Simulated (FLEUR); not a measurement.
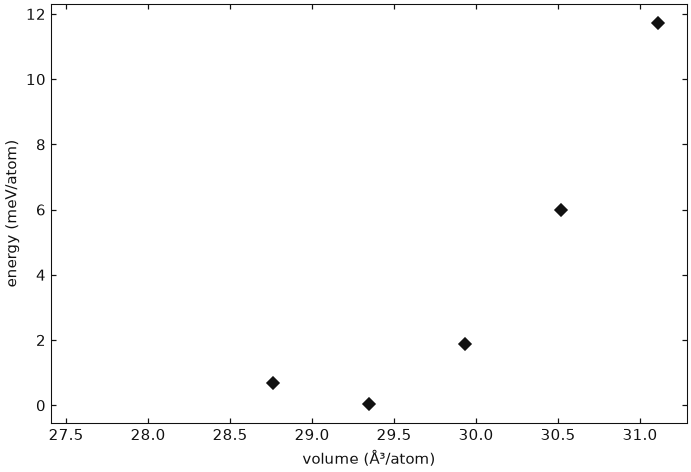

The figure shows the energy against volume for AgI, space group Fm-3m (No. 225).

The given structure:
```cif
data_structure
_symmetry_space_group_name_H-M 'P 1'
_symmetry_Int_Tables_number 1
_cell_length_a 4.3621
_cell_length_b 4.3621
_cell_length_c 4.3621
_cell_angle_alpha 60.000
_cell_angle_beta 60.000
_cell_angle_gamma 60.000
_cell_volume 58.69
loop_
_atom_site_label
_atom_site_type_symbol
_atom_site_fract_x
_atom_site_fract_y
_atom_site_fract_z
_atom_site_occupancy
I1 I 0.50000 0.50000 0.50000 1
Ag1 Ag 0.00000 0.00000 0.00000 1
```

Calculation (FLEUR MaX-R8.1 (later development tree)): all-electron LAPW DFT, no spin polarisation; energies at scaled volumes of the given cell, shape and fractions fixed, counted from the fit's minimum, third-order Birch-Murnaghan fit. Level: PBE.

- k mesh: 8×8×8
- occupations: Fermi–Dirac
- smearing width: 0.05 eV
- potentials: all electron
- program settings: basis FLAPW, kmax 3.8 1/bohr

The points at volume 27.59 Å³/atom and 28.17 Å³/atom are left out of the plot. What values does the calculation give there?

```csv
volume (Å³/atom),energy (meV/atom)
27.59,10.73
28.17,4.21
```
